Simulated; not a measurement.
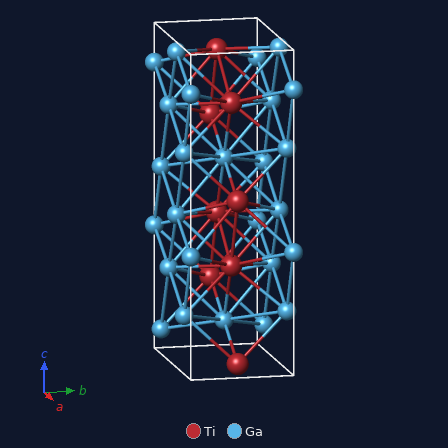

System: Ti₂Ga₃, space group P4/m (No. 83). The picture shows the cell.

Structure:
```xyz
20
Lattice="0.0000 -6.2095 0.0000 0.0000 0.0000 -3.9402 12.4191 0.0000 0.0000" Properties=species:S:1:pos:R:3 pbc="T T T"
Ti    0.3726   -5.4239   -1.9701
Ti    6.5822   -5.4239   -1.9701
Ti    3.9125   -4.3255   -1.9701
Ti   10.1220   -4.3255   -1.9701
Ti    2.8141   -0.7857   -1.9701
Ti    9.0237   -0.7857   -1.9701
Ti   11.6933   -1.8840   -1.9701
Ti    5.4838   -1.8840   -1.9701
Ga    4.6981   -6.2095    0.0000
Ga   10.9077   -6.2095    0.0000
Ga    1.5934   -3.1048   -1.9701
Ga    7.8029   -3.1048   -1.9701
Ga   12.0462   -3.7496    0.0000
Ga    5.8366   -3.7496    0.0000
Ga    2.2382   -5.0711    0.0000
Ga    8.4477   -5.0711    0.0000
Ga    3.5596   -2.4599    0.0000
Ga    9.7692   -2.4599    0.0000
Ga    0.9485   -1.1385    0.0000
Ga    7.1581   -1.1385    0.0000
```

Computed with an electronic-structure code: rigid slide of a crystal across a plane by tilting cell vector c, one fault a cell, unrelaxed, by plane-wave density functional theory with PAW datasets, free energies less that of the undisturbed cell; scalar-relativistic. Level: PBEsol, no spin polarisation.

wave cutoff 420 eV; k mesh 6×10×3; occupations Gaussian; smearing width 0.15 eV; k shift (0, 0, 0) (mesh steps); start relaxed; height of the cut 0 (fraction of cell vector c); slip vector (1, 0) (multiples of cell vectors a and b).

What does the calculation give for the fault energy and shear traction against slip? The slip takes the values 0.0, 0.2, 0.6, 0.8.

The highest fault energy among the points, a lower bound to the barrier to rigid slip along this vector, is 9280 mJ/m² at slip 0.6; no local minimum, hence no metastable fault, shows among the points. The shear traction goes from 0 GPa at slip 0.0 to −33 GPa at 0.8, not monotonically, with a high of 83 GPa at 0.2 and a low of −205 GPa at 0.6.

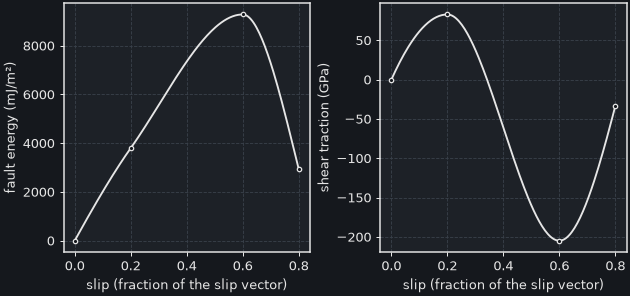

Limits of the calculation: atoms far too close at some points of the scan.

Timing: 4 of the runs behind this (PBEsol single point; inputs of 20 atoms) took 2.3 to 3.7 min of wall time each, on 2 threads of AMD EPYC 7B13 (Zen 3). Launch command: `dft run input.yaml --threads 2 --pin off --max-ram 5120MiB --backend cpu --events-out ev --progress --plain --runs-dir out`. The hosts were shared, and the program was a development build.
